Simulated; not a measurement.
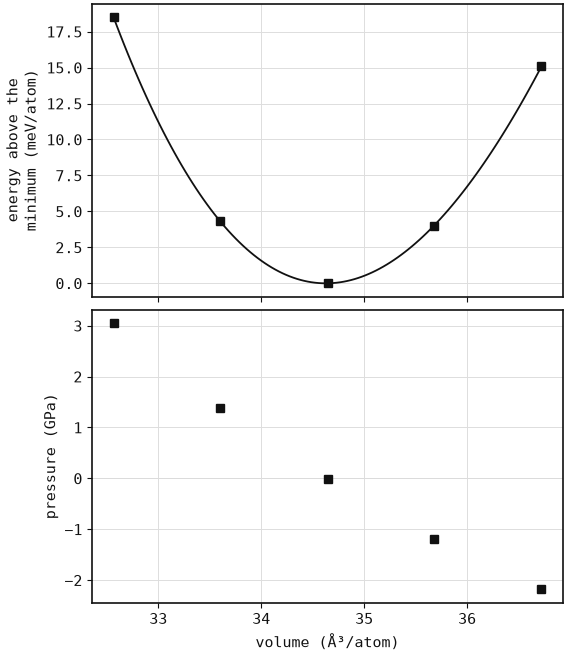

The figure shows the energy above the minimum and pressure against volume for InSb, space group F-43m (No. 216).

Cell as given: a = 4.610 Å, b = 4.610 Å, c = 4.610 Å, α = 60.00°, β = 60.00°, γ = 60.00°; 2 atoms.

Computed with an electronic-structure code: third-order Birch-Murnaghan fit to density functional energies at scaled volumes of the given relaxed cell, shape and atoms relaxed at each volume (as far as symmetry leaves them free); energies count from the fitted minimum; plane waves with PAW datasets, Γ-centred k mesh. Level: PBEsol, no spin polarisation.

```json
{"setting": "wave cutoff", "value": "420 eV"}
{"setting": "k mesh", "value": "12×12×12"}
{"setting": "occupations", "value": "Gaussian"}
{"setting": "smearing width", "value": "0.1 eV"}
```

Give the values behind the plot as a table.

```tsv
volume (Å³/atom)	energy above the minimum (meV/atom)	pressure (GPa)
32.565	18.5	3.05
33.604	4.3	1.38
34.644	0.0	-0.02
35.683	4.0	-1.19
36.722	15.1	-2.18
```

Limits of the calculation: the gap is small or closes, and spin-orbit coupling could change it.

Wall times with 2 atoms in the input, where recorded: PBEsol single point (4 runs), 8.3 to 17 s each on one thread of Intel Xeon Platinum 8259CL (Skylake/Cascade Lake); PBEsol cell relaxation, 41 s on one thread of Arm Neoverse V1. Each time covers all that its run computed. The hosts were shared with other jobs. The program was a development build.
